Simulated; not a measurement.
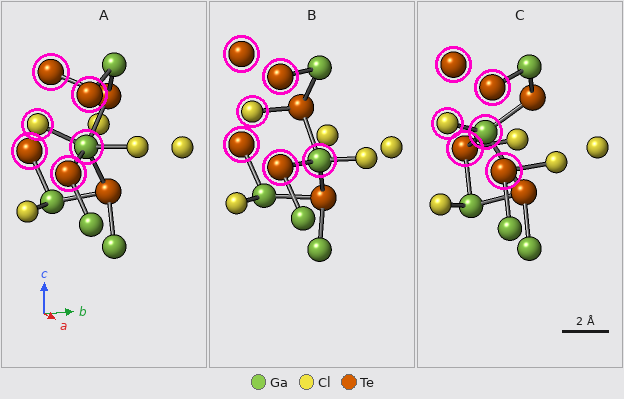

3 geometries from a converged minimum-energy path of a defect cell of composition Ga$_{7}$Te$_{8}$Cl$_{8}$ with a Ga vacancy (23 atoms in the cell), shuffled. Style: ball-and-stick. Shown: the atoms within 5.0 Å of the middle of the path, slightly off an axis. The atoms that move most are ringed. Bonds to atoms that aren't drawn are left out.

These are results of DFT, PAW plane waves, PBE, not measurements. Settings: plane-wave cutoff 420 eV; k-point mesh 3 × 1 × 2; Fermi-Dirac smearing 0.1 eV; 3 movable images; climbing image; force threshold 0.1 eV/Å; iteration limit 40.

Which of them lies highest in energy?

C. In order along the path, whose images run from 0 to 4: C (image 1, +0.89 eV), A (image 2, +0.60 eV), B (image 4, 0.00 eV). A Ga atom travels furthest, 3.94 Å from end to end, roughly along [3 1 −2], on a path that bends up to 0.51 Å away from the straight line. At the highest image its nearest neighbour (Cl) is 2.19 Å away, against 2.21 Å at the start, and the surrounding atoms stand up to 0.76 Å off the mean of their end positions. Breaking: Cl–Te (2.38 → 3.94 Å). Forming: Cl–Te (3.94 → 2.38 Å).

Limits of the set-up: the cell has an odd number of electrons but was run without spin polarisation; the k-point mesh is coarse for a cell with partly filled bands; the periodic images lie only 5.8 Å apart, so the values are limited by the cell's size.

Cost: 32 min on 4 threads of Arm Neoverse V2, with other jobs on the host, peak memory 3.6 GiB.
